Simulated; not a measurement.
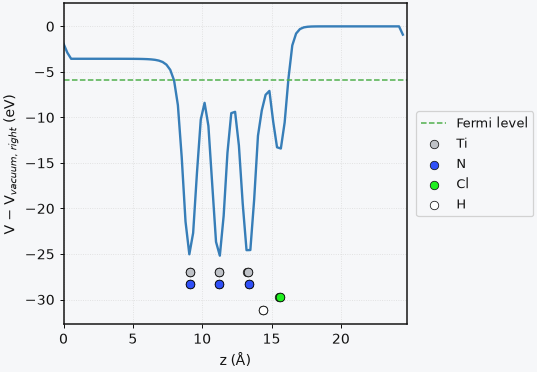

Plane-averaged electrostatic potential energy of an electron across the slab; circles at the bottom mark the heights of the atoms.

This input was run:

```
crystal:
  lattice:
    - [5.9476498272, 0.0, 0.0]
    - [0.0, 5.9476498272, 0.0]
    - [0.0, 0.0, 24.7456235249]
  atoms:
    - { symbol: Ti, position: [0.25, 0.25, 0.3232894896] }
    - { symbol: Ti, position: [0.25, 0.75, 0.3232894896] }
    - { symbol: Ti, position: [0.75, 0.25, 0.3232894896] }
    - { symbol: Ti, position: [0.75, 0.75, 0.3232894896] }
    - { symbol: "N", position: [0.5, 0.5, 0.3232894896] }
    - { symbol: "N", position: [0.5, 0.0, 0.3232894896] }
    - { symbol: "N", position: [0.0, 0.5, 0.3232894896] }
    - { symbol: "N", position: [0.0, 0.0, 0.3232894896] }
    - { symbol: Ti, position: [0.5, 0.5, 0.4082666073] }
    - { symbol: Ti, position: [0.5, 0.0, 0.4082666073] }
    - { symbol: Ti, position: [0.0, 0.5, 0.4082666073] }
    - { symbol: Ti, position: [0.0, 0.0, 0.4082666073] }
    - { symbol: "N", position: [0.75, 0.75, 0.4082666073] }
    - { symbol: "N", position: [0.75, 0.25, 0.4082666073] }
    - { symbol: "N", position: [0.25, 0.75, 0.4082666073] }
    - { symbol: "N", position: [0.25, 0.25, 0.4082666073] }
    - { symbol: Ti, position: [0.75, 0.75, 0.4917037976] }
    - { symbol: Ti, position: [0.75, 0.25, 0.4926863747] }
    - { symbol: Ti, position: [0.25, 0.75, 0.4926863747] }
    - { symbol: Ti, position: [0.25, 0.25, 0.4925031608] }
    - { symbol: "N", position: [-5.0438e-06, -5.0438e-06, 0.4951242985] }
    - { symbol: "N", position: [-5.0438e-06, 0.5000050438, 0.4951242985] }
    - { symbol: "N", position: [0.5000050438, -5.0438e-06, 0.4951242985] }
    - { symbol: "N", position: [0.5000050438, 0.5000050438, 0.4951242985] }
    - { symbol: Cl, position: [0.75, 0.75, 0.5848981943] }
    - { symbol: Cl, position: [0.75, 0.25, 0.5851674842] }
    - { symbol: Cl, position: [0.25, 0.75, 0.5851674842] }
    - { symbol: Cl, position: [0.25, 0.25, 0.5852065181] }
    - { symbol: H, position: [0.0002289648, 0.0002289648, 0.5377064382] }
    - { symbol: H, position: [0.0002289648, 0.4997710352, 0.5377064382] }
    - { symbol: H, position: [0.4997710352, 0.0002289648, 0.5377064382] }
    - { symbol: H, position: [0.4997710352, 0.4997710352, 0.5377064382] }
basis:
  ecutwfc: 420
kpoints:
  mp_grid: { grid: [3, 3, 1] }
hamiltonian:
  xc: pbe
  dispersion: d3bj
scf:
  occupations: { method: gaussian, width: 0.1 }
output:
  forces: true
  eigenvalues: true
  write_density: true
  volumetric_format: npy
efield:
  axis: 3
  dipole_correction: true
  ramp_width: 0.04
```

Command:
```bash
dft run input.yaml --threads 8 --pin off --max-ram 20480MiB --backend cpu --events-out ev --progress --plain --runs-dir out
```

> What is the work function?

The work function is 5.90 eV at the right face and 2.34 eV at the left.

> How thick are slab and vacuum?

The outermost atoms are 6.5 Å apart, which leaves 18.3 Å of vacuum in a cell 24.7 Å high.

> Do the two faces differ, and what does that say about the slab's dipole?

The vacuum level is 3.56 eV higher at the right than at the left, so the slab carries a dipole along its normal; the ramp in the vacuum, at or near the edge of the plot, is the dipole correction that keeps each side flat.

The atoms aren't at rest in this cell (largest force 2.2 eV/Å), so the relaxed material can differ.

The PBE+D3(BJ) single point behind this (32 atoms in its input) took 3.9 s of wall time on 8 threads of Intel Xeon 6975P-C (Granite Rapids), with a peak memory of 2 GiB. The host was shared, and the program was a development build.
